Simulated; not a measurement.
The cell of SnF$_{4}$ in space group I4/mmm. Source of the atomic positions: the end point of a relaxation with DFT, PBE-D3(BJ), plane waves, PAW.

```
CELL_PARAMETERS angstrom
4.13878 0.00000 0.00000
0.00000 4.13878 0.00000
0.00000 0.00000 8.15077
ATOMIC_POSITIONS crystal
Sn 0.00000 0.00000 0.00000
F 0.00000 0.00000 0.23332
F 0.50000 0.50000 0.26668
F 0.00000 0.50000 0.00000
F 0.50000 0.00000 0.00000
Sn 0.50000 0.50000 0.50000
F 0.50000 0.50000 0.73332
F 0.00000 0.00000 0.76668
F 0.50000 0.00000 0.50000
F 0.00000 0.50000 0.50000
```

Bond valence s = exp((R0 − d)/b), R0 fitted to published crystal structures with b = 0.37 Å; R0 in Å: Sn4+–F 1.808.

Calculate the bond-valence sums (anions within 5 Å).

Answer.
```
site              x, y, z  formal valence  bond-valence sum  difference
 Sn1  0.000, 0.000, 0.000              +4              3.60       -0.40
  F1  0.000, 0.000, 0.233              −1              0.81       -0.19
  F2  0.000, 0.500, 0.000              −1              0.99       -0.01
```

The global instability index (root mean square of the differences over all atoms) is 0.22 v.u.: above 0.2, which by the usual rule of thumb marks a strained structure, or a parameter that doesn't suit the bond. Cells relaxed with PBE tend to have slightly long bonds, which would lower such sums; a cell held at other lengths needn't follow.

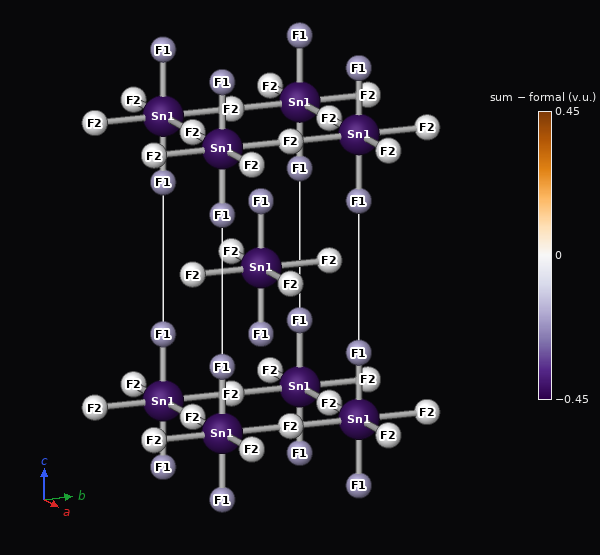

Atoms coloured by sum less the size of the formal valence, view slightly off an axis.

The PBE-D3(BJ) relaxation behind this (5 atoms in its input) needed 20 s (wall time) on 2 threads of AMD EPYC 7R13 (Zen 3), with a peak memory of 0.55 GiB. The command was `dft run input.yaml --threads 2 --pin off --max-ram 29491MiB --backend cpu --events-out ev --progress --plain --runs-dir out`. The host was shared, and the program was a development build.
